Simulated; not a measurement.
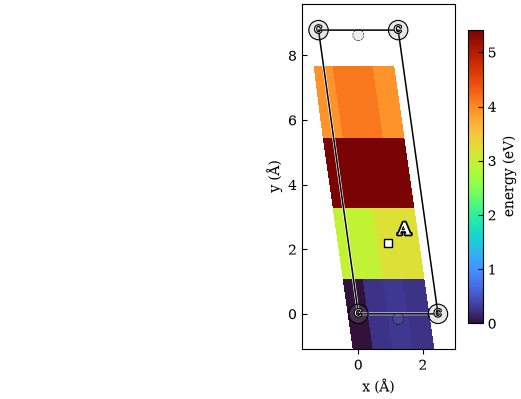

S on a C(101) slab cut from the P6/mmm phase, its upper half relaxed before the scan (12 atoms of substrate and one adsorbate in a 2 × 1 cell). 
- S is moved over the surface cell; relaxed at each place: the height of the adsorbate's atoms; substrate rigid; the origin of the map has the adsorbate above C11.
- Places are given modulo a cell vector. The map is drawn in real space over the plane of the surface.
- The scan uses a 4 × 4 grid.
- Places are given in fractions of the 1 × 1 surface cell.
- Energies: eV, counted from the lowest grid point.
- At some places the adsorbate sinks to or below the level of the top layer.
- These are results of an electronic-structure code, DFT PBE, scalar-relativistic, plane waves, PAW, not measurements. Settings: cutoff 420 eV, k-mesh 6×3×1, gaussian smearing 0.1 eV, no spin polarisation.

The picture shows one coloured cell a grid point, labelled circles for the atoms of the top layer and small ones for the second layer, the outline of one cell of the plane, the point A.

Q: Is A at rest? If not, where is it pushed?

A: A, at (2/4, 1/4) of the cell vectors, is not a stationary point. The computed force is 2.9 eV/Å in the plane, pointing down in the picture (components −0.3 and −2.9 eV/Å).

PAW datasets: the set soft_1.

Timing: the run behind this (13 atoms in its input) needed 20 min of wall time on 4 threads of Arm Neoverse V1. The command was `dft run input.yaml --threads 4 --pin off --max-ram 12288MiB --backend cpu --events-out ev --progress --plain --runs-dir out`. The host was shared, and the program was a development build.
